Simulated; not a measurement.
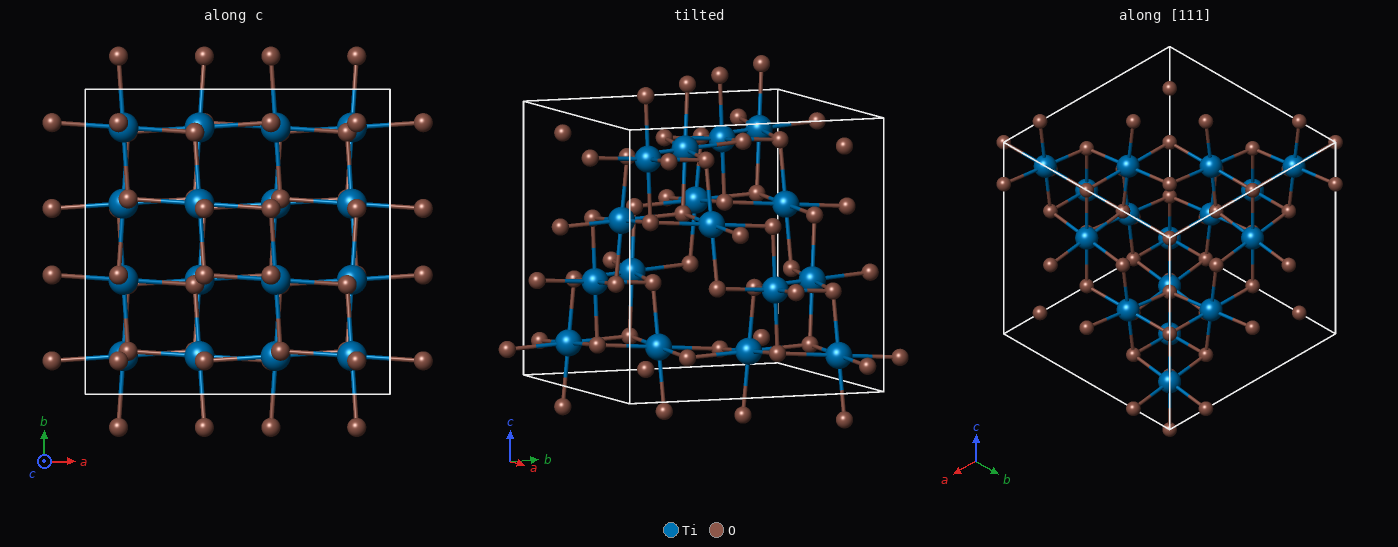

An orthographic ball-and-stick view of the structure, along the c axis, slightly off an axis and along [111]. One conventional unit cell is framed, with atoms on its boundary repeated. A few atoms beyond the faces are included. Cell: a = 8.438 Å, b = 8.438 Å, c = 8.438 Å, α = 90.00°, β = 90.00°, γ = 90.00°.

Caption:

- It has the composition TiO2.
- It is face-centred cubic, space group Fd-3m (No. 227).
- It has 48 atoms to the cell (16 Ti, 32 O).
- The neighbours of Ti are six O in a distorted octahedral arrangement at about 2.0 Å. Each O has three Ti in a trigonal pyramidal arrangement at about 2.0 Å. Some metal-metal contacts may not be counted.
- The bonds build a three-dimensional framework.

Origin of the cell: a structure listed in the Materials Project. Earlier steps of the study, as a rule a relaxation of our own, may have changed the cell and positions, so they can lie some per cent off the listed ones. The program was used for an electronic-structure calculation on it.

At this level of theory the run's own cell isn't at rest (stretched, at -5 GPa), so its distances can differ from those at equilibrium, the more so the softer the solid.

The r2SCAN single point behind this (12 atoms in its input) needed 26 s (wall time) on 2 threads of AMD EPYC 7R43 (Zen 3), with a peak memory of 0.99 GiB. The command was `dft run input.yaml --threads 2 --pin off --max-ram 5120MiB --backend cpu --events-out ev --progress --plain --runs-dir out`. The host was shared, and the program was a development build.
